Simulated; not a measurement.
Band-structure calculation of PtS

PtS (4 atoms in the cell), computed with DFT r2SCAN, scalar-relativistic, plane waves, PAW, no spin polarisation.

The structure comes from a database or a generator, so it may or may not be a known phase. Figures and captions count atoms from 1; the log counts them from 0 in places.

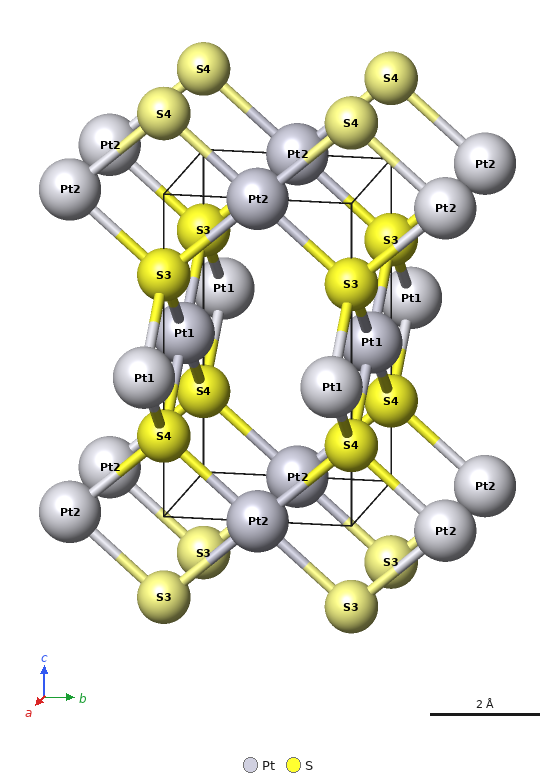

Fig. 1: The structure as given in the input (ball-and-stick view of the cell of the calculation, seen slightly off an axis; neighbours outside the cell are drawn fainter; atoms are numbered from 1 in the order of the input). An atom can appear more than once, as a periodic image.

Results in brief

- outcome: converged
- space group (tolerance 0.01 Å): P4₂/mmc (131)
- electrons treated: 48
- free energy: −26887.3765 eV
- Fermi energy: 11.886 eV
- gap on the k-point mesh: 0.74 eV
- gap on the band path: 0.74 eV
- pressure: −2.64 GPa
- largest force (length of the vector): under 0.001 eV/Å
- hardware: 1 thread of Intel Xeon (Sapphire Rapids), 128 GiB of memory available, shared host
- wall time: 83 s
- peak memory: 0.74 GiB

Notes

Spin–orbit coupling is left out, which matters for Pt.

Input file
```yaml
crystal:
  lattice:
    - [3.5315843988, 0.0, 0.0]
    - [0.0, 3.5315843988, 0.0]
    - [0.0, 0.0, 6.1122465055]
  atoms:
    - { symbol: Pt, position: [0.5, 0.0, 0.5] }
    - { symbol: Pt, position: [0.0, 0.5, 0.0] }
    - { symbol: S, position: [0.0, 0.0, 0.75] }
    - { symbol: S, position: [0.0, 0.0, 0.25] }
basis:
  ecutwfc: 500
kpoints:
  mp_grid: { grid: [10, 10, 6] }
  band_path:
    path:
      - [[0.0, 0.0, 0.0], [0.0, 0.5, 0.0], [0.5, 0.5, 0.0], [0.0, 0.0, 0.0], [0.0, 0.0, 0.5], [0.0, 0.5, 0.5], [0.5, 0.5, 0.5], [0.0, 0.0, 0.5]]
      - [[0.0, 0.5, 0.0], [0.0, 0.5, 0.5]]
      - [[0.5, 0.5, 0.0], [0.5, 0.5, 0.5]]
    npoints: 14
hamiltonian:
  xc: r2scan
scf:
  occupations: { method: gaussian, width: 0.02 }
  n_extra_bands: 10
output:
  forces: true
  stress: true
  eigenvalues: true
  populations: true
  dos: { projected: true, de: 0.02, nscf_kmesh: { grid: [15, 15, 9] } }
  bader: true
  write_density: true
  write_potential: true
  elf: true
  volumetric_format: npy
```

Launched with:
```bash
dft run input.yaml --threads 1 --pin off --max-ram 2560MiB --backend cpu --events-out ev --progress --plain --runs-dir out
```

Output
```
scf.n_extra_bands = 10 over 24 filled bands (N_el = 48.0): the run solves 34 bands
Engine: dft, x86_64-unknown-linux-gnu
Pseudopotentials: kind: paw
Pseudopotential: Pt, paw, valence charge 18, recommended cutoff 500 eV (meta_gga), Pt.paw
Pseudopotential: S, paw, valence charge 6, recommended cutoff 500 eV (meta_gga), S.paw
Functional definition: r2SCAN
  parameter k0 = 0.174
  parameter k1 = 0.065
  parameter a1 = 4.9479
  exchange = r2scan_x(k0 = k0, k1 = k1, a1 = a1)
  correlation = r2scan_c
Crystal: 4 atoms, lattice volume = 76.232 Å³
Basis set: ecut = 500 eV, 1983 PW (Γ), exchange–correlation on 108×108×180 points (64 copies of the dense FFT grid, shifted against one another)
Bands: 34, of which v1, the nominal top of the filled ones, is band 24 counted from 1 (23 counted from 0)
Symmetry: 16 space group operations
Space group: P42/mmc (ITA 131), of the structure as read, at distance tolerance 4.2e-5 Å
k-points: 84 of 600
Non-local potential: Pt, projectors of the file, l = 0: 3, l = 1: 2, l = 2: 2, l = 3: 1
Non-local potential: S, projectors of the file, l = 0: 2, l = 1: 2, l = 2: 2
PAW form: soft (Blöchl's): semilocal exchange-correlation on the pseudo side does not see the compensation charge
PAW frozen core: Pt, regenerated for the run's functional (the file was generated under x = pbe(κ = 0.804, μ = 0.2195149727645171), c = pbe(β = 0.06672455060314922))
PAW frozen core: S, regenerated for the run's functional (the file was generated under x = pbe(κ = 0.804, μ = 0.2195149727645171), c = pbe(β = 0.06672455060314922))
PAW one-centre angular grid: Pt, 590 points (default); XC on 160 Gauss nodes
PAW one-centre angular grid: S, 302 points (default); XC on 160 Gauss nodes
Initial density: superposition of atomic densities (neutral atoms: chi_scale 0, normalization atom), corrected by the library's trained network
Initial wavefunctions: pseudopotential atomic-orbital guess
Functional: x = r2scan, c = r2scan; τ floored in thin density (d = 2e-4 eV/Å³)
SCF iter   1: F=—  HF=-26887.348497 eV  |F-HF|=—  |Δ(HF+E_count)|=         —  Δρ=9.56e-3  dr2=7.55e-2  dr2_τ=1.26e-1  ethr=1.77e-3  ⟨swp⟩=6.0  Hψ=13106  notcnv=0  defer=4
preconditioner: auto → Resta (q_TF=auto, 2.526 Å⁻¹)  ε∞=5.1  [insulator: Δε(μ)=0.746 eV  Ē_g=11.943 eV  σ=0.020 eV  W_gap=1.00  n_scr=20 (ndim 8)  ℏωp=24.1 eV  f_vac=0.019  D(μ)=0.00/eV (n_scr^D=0)  ε∞_Penn≈5.1]
SCF iter   2: F=—  HF=-26887.374653 eV  |F-HF|=—  |Δ(HF+E_count)|=   2.62e-2  Δρ=4.52e-3  dr2=4.83e-3  dr2_τ=3.20e-3  ethr=1.57e-4  ⟨swp⟩=2.5  Hψ=5234  notcnv=0  defer=363
SCF iter   3: F=—  HF=-26887.376035 eV  |F-HF|=—  |Δ(HF+E_count)|=   1.38e-3  Δρ=2.45e-3  dr2=1.47e-3  dr2_τ=1.03e-4  ethr=1.01e-5  ⟨swp⟩=1.1  Hψ=2507  notcnv=0  defer=363
SCF iter   4: F=—  HF=-26887.376467 eV  |F-HF|=—  |Δ(HF+E_count)|=   4.32e-4  Δρ=1.93e-4  dr2=2.42e-5  dr2_τ=1.92e-6  ethr=3.05e-6  ⟨swp⟩=2.4  Hψ=4316  notcnv=0  defer=363
SCF iter   5: F=—  HF=-26887.376483 eV  |F-HF|=—  |Δ(HF+E_count)|=   1.59e-5  Δρ=5.58e-5  dr2=3.08e-6  dr2_τ=1.45e-7  ethr=5.04e-8  ⟨swp⟩=2.1  Hψ=3803  notcnv=0  defer=363
SCF iter   6: F=—  HF=-26887.376484 eV  |F-HF|=—  |Δ(HF+E_count)|=   1.59e-6  Δρ=1.19e-5  dr2=1.03e-7  dr2_τ=1.21e-8  ethr=6.42e-9  ⟨swp⟩=2.7  Hψ=3799  notcnv=0  defer=363
SCF iter   7: F=-26887.376484 eV  HF=-26887.376484 eV  |F-HF|=8.73e-11  |Δ(HF+E_count)|=   5.08e-8  Δρ=2.13e-6  dr2=3.38e-9  dr2_τ=3.76e-10  ethr=2.08e-10  ⟨swp⟩=12.6  Hψ=17891  notcnv=0
SCF 1 converged in 7 iterations: F = -26887.376484 eV  dr2 = 3.38e-9
  greatest PAW one-centre occupation: 1.000 electrons in one spin orbital (limit 2), on the Pt atom at site 1 (counted from 0), in its partial waves of l = 0
NSCF: frozen V_eff on 129 k-points
NSCF: frozen V_eff on 180 k-points
SCF converged after 7 iterations
Free energy (F): -26887.376484 eV
Harris-Foulkes:  -26887.376484 eV  (|F-HF|=8.73e-11)
Internal energy: -26887.376484 eV  (E = F + TS)
E sigma→0 (E₀):  -26887.376484 eV
Fermi energy:    11.885870 eV
--- Per-component energies (eV) ---
  E_band       = -644.243165
  E_kinetic    = 1492.015896
  E_local      = -4930.105639  (includes V_loc(G=0)·N_el)
  E_nonlocal   = 459.102063
  E_hartree    = 1877.264710
  E_xc         = -684.013097
  E_vxc        = -865.183615  (∫ρ·V_xc dr)
  E_paw        = -20179.314269  (= ΣΔE_a)
  E_vpaw       = -607.015642  (= ΣTr[D̂ρ^β])
  E_aug_tail   = 0.000283  (compensation charges beyond the density's cutoff)
  E_vtau       = 52.412616  (kinetic-family band-sum trace: ∫τ·v_τ [+ j·A + Jᵃ·Aᵃ] dr)
  E_ewald      = -4921.643909
  E_core_change = -0.682522  (= ΣΔE_core)
  E_smearing   = -0.000000  (= −TS)
  E_closure    = -0.000000  (closes the sum)
  Σ components = -26887.376484   (vs F -26887.376484, Δ=0.00e0)
--- Forces (eV/Å), atoms counted from 1 ---
  atom   1  Pt     0.00000000    -0.00000000    -0.00000000
  atom   2  Pt     0.00000000    -0.00000000    -0.00000000
  atom   3  S      0.00000000     0.00000000    -0.00000000
  atom   4  S     -0.00000000     0.00000000     0.00000000
  max |Σ_I F_I| component: 1.51e-28 eV/Å
--- Stress (GPa, compression-positive) ---
       -2.706635      -0.000000      -0.000000
       -0.000000      -2.706635      -0.000000
       -0.000000      -0.000000      -2.511936
  P = ⅓ Tr σ = -2.6417 GPa (-26.417 kbar)
--- Band table (eV; the first three rows and the last of 84) ---
  k-point 0: bands = ["-88.4860", "-88.4859", "-42.4312", "-42.4312", "-42.3355", "-42.3253", "-41.5828", "-41.5828", "-4.2655", "-2.0745", "2.7185", "5.3096", "5.3096", "7.3929", "8.3409", "8.7700", "8.7933", "8.7933", "9.4380", "9.4595", "9.4595", "9.7568", "9.7625", "10.2381", "15.2367", "15.2367", "15.6136", "17.3674", "18.9935", "19.1106", "19.5808", "19.5808", "22.1362", "22.9673"]
  k-point 1: bands = ["-88.4860", "-88.4859", "-42.4312", "-42.4312", "-42.3348", "-42.3260", "-41.5827", "-41.5827", "-4.1654", "-2.3143", "3.1058", "5.3256", "5.3256", "7.1750", "8.4007", "8.4283", "8.4283", "8.6945", "9.4583", "9.6785", "9.7344", "9.9788", "9.9788", "10.0302", "14.7662", "14.7662", "16.0075", "17.5092", "18.8910", "19.0280", "20.1607", "20.1607", "22.2037", "23.0307"]
  k-point 2: bands = ["-88.4860", "-88.4859", "-42.4312", "-42.4312", "-42.3330", "-42.3278", "-41.5827", "-41.5827", "-3.8725", "-2.8476", "4.0636", "5.3594", "5.3594", "6.4161", "8.0513", "8.0513", "8.5501", "8.6480", "9.4982", "9.5147", "9.6607", "9.6740", "10.7738", "10.7738", "13.8557", "13.8557", "16.8551", "17.7967", "18.6205", "18.8203", "21.4052", "21.4052", "22.4195", "23.0281"]
  k-point 83: bands = ["-88.4854", "-88.4854", "-42.4503", "-42.4503", "-42.3270", "-42.3270", "-41.5939", "-41.5939", "-2.4779", "-2.4779", "5.1411", "5.1411", "5.8842", "5.8842", "5.9666", "5.9666", "8.8010", "8.8010", "9.1390", "9.1390", "10.5390", "10.5390", "11.3176", "11.3176", "13.5009", "13.5009", "15.3494", "15.3494", "17.9346", "17.9346", "20.7949", "20.7949", "23.9202", "23.9202"]
--- Löwdin populations: 4 sites ---
  site symbol       q [e]
     0     Pt     17.7075
     1     Pt     17.7075
     2      S      6.1310
     3      S      6.1310
  spilling = 0.006728 (of n_electrons = 48.000000)
--- Bader charges: 4 sites ---
  site symbol  charge [e]  shift [e]
     0     Pt      0.3072     0.0091
     1     Pt      0.3072     0.0091
     2      S     -0.3072     0.0091
     3      S     -0.3072     0.0091
  estimated error of the sums over rays = 3.5e-4 e
```

File bader_charges.tsv
```
# site	symbol	x_ang	y_ang	z_ang	partial_charge_e	electrons	volume_ang3	relative_density_drop	shared_charge_e	partial_wave_shift_e
# quadrature_error_electrons = 3.5e-4
0	Pt	1.7658	0.0000	3.0561	0.30721	77.69279	20.96	-	0.30721	0.00906
1	Pt	0.0000	1.7658	0.0000	0.30720	77.69280	20.96	-	0.30720	0.00906
2	S	0.0000	0.0000	4.5842	-0.30721	16.30721	17.16	-	-0.30721	0.00906
3	S	0.0000	0.0000	1.5281	-0.30720	16.30720	17.16	-	-0.30720	0.00906
```

File populations.tsv
```
# site	symbol	l	j	q
# orbitals = lowdin
# n_electrons = 48.000000
# spilling = 0.006728
0	Pt	0_5S	-	1.986299
0	Pt	0_6S	-	0.840970
0	Pt	1_5P	-	5.997063
0	Pt	2_5D	-	8.883166
1	Pt	0_5S	-	1.986299
1	Pt	0_6S	-	0.840970
1	Pt	1_5P	-	5.997063
1	Pt	2_5D	-	8.883166
2	S	0_3S	-	1.719517
2	S	1_3P	-	4.411513
3	S	0_3S	-	1.719517
3	S	1_3P	-	4.411513
```

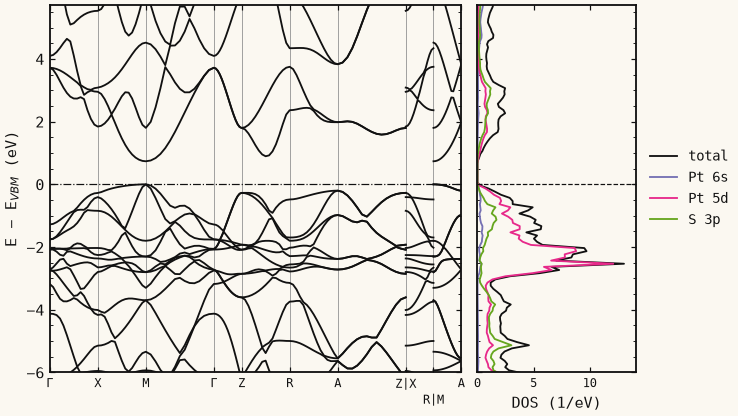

Fig. 2: Band structure along Γ–X–M–Γ–Z–R–A–Z|X–R|M–A and density of states (projected on Löwdin-orthogonalised atomic shells), with energies from the valence-band top. There is a gap of 0.74 eV on this path, direct, at M.

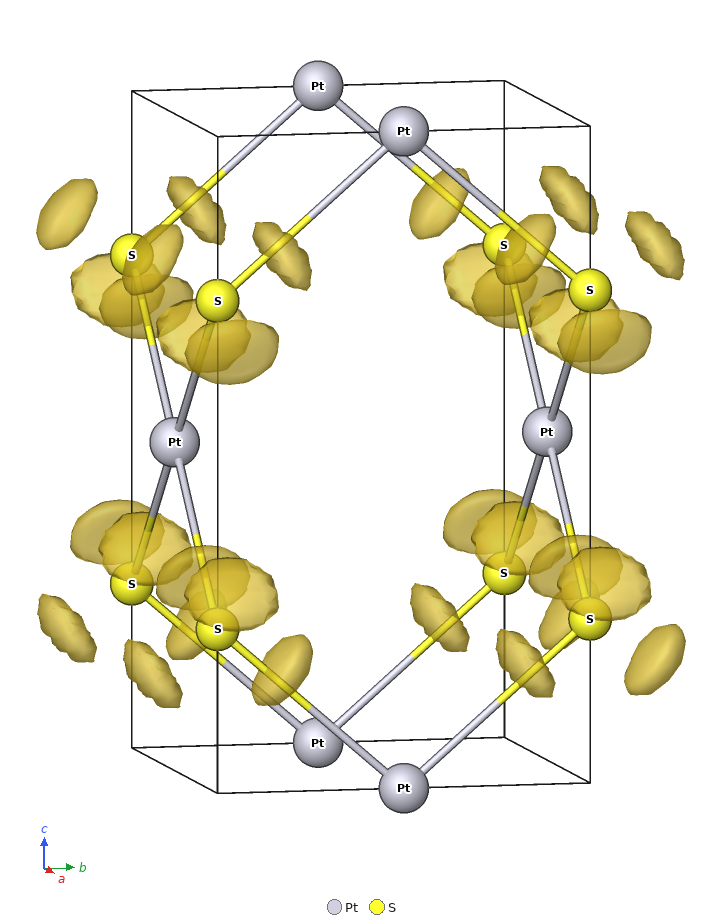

Fig. 3: Isosurface of the electron localisation function at 0.85 (yellow), seen slightly off an axis. Only the valence region is drawn (cores and ρ < 0.01 e/Å³ removed). Sticks mark near contacts. The outline is the cell set on symmetry axes. The ELF exceeds this value in eight lobes of the valence shell of S pointing towards Pt, counted in one cell of 4 atoms.  Values along some short contacts: Pt–S (2.34 Å): the ELF is about 0.45 at the midpoint. In a PAW calculation such maps are meaningful between the atoms, not at the nuclei.

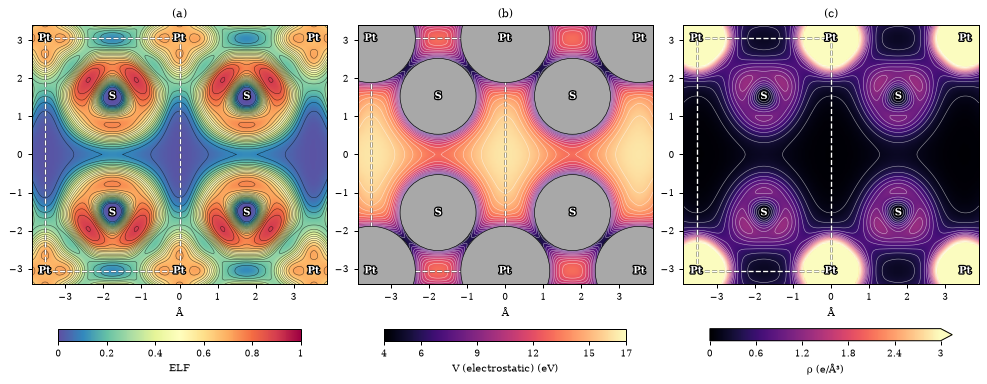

Fig. 4: (a) electron localisation function; (b) electrostatic potential (local pseudopotential plus Hartree) felt by an electron; (c) valence charge density (pseudo) on the (100) plane of the conventional cell. Grey discs, where drawn, cover atomic cores. The section cuts through Pt and S sites. Pt–S (2.34 Å): the density is about 0.72 e/Å³ at the midpoint; the ELF is about 0.45 at the midpoint. Away from the nuclei the density in this plane falls to 0.02 e/Å³ at its lowest. The strong features right at Pt lie inside the PAW spheres (semicore, d or f shells) and say nothing about bonding. Outside the cores the potential energy rises away from the atoms and is highest about 2.3 Å from the nearest atoms; outside the discs it spans about 12 eV, and its zero is arbitrary.

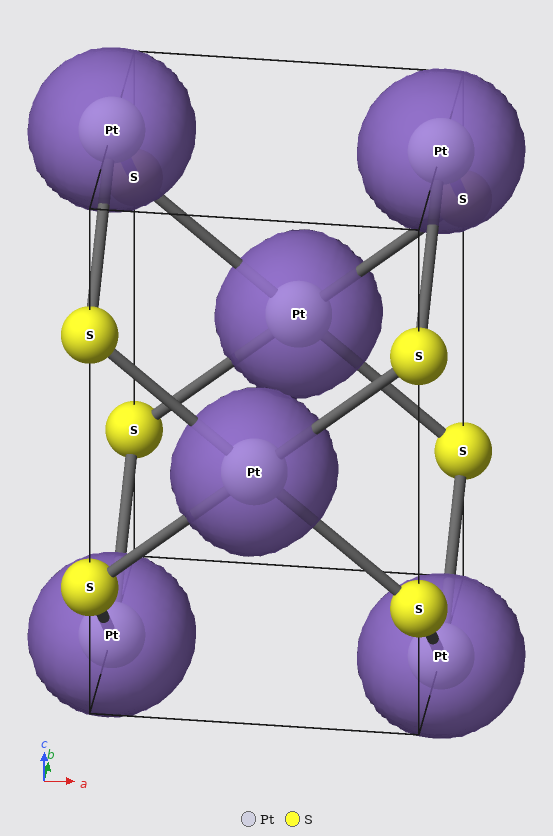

Fig. 5: Isosurface of the valence pseudo-density at 1.5 e/Å³ (purple), seen at an oblique angle. Sticks mark near contacts. The outline is the cell set on symmetry axes. At this value the density breaks into separate islands; it holds about 50 % of the electrons treated as valence (semicore included). It is pinched off along the Pt–S (2.34 Å) contacts. On the grid the lowest density along these lines, outside the cores, is 0.72 e/Å³ (Pt–S, 2.34 Å).
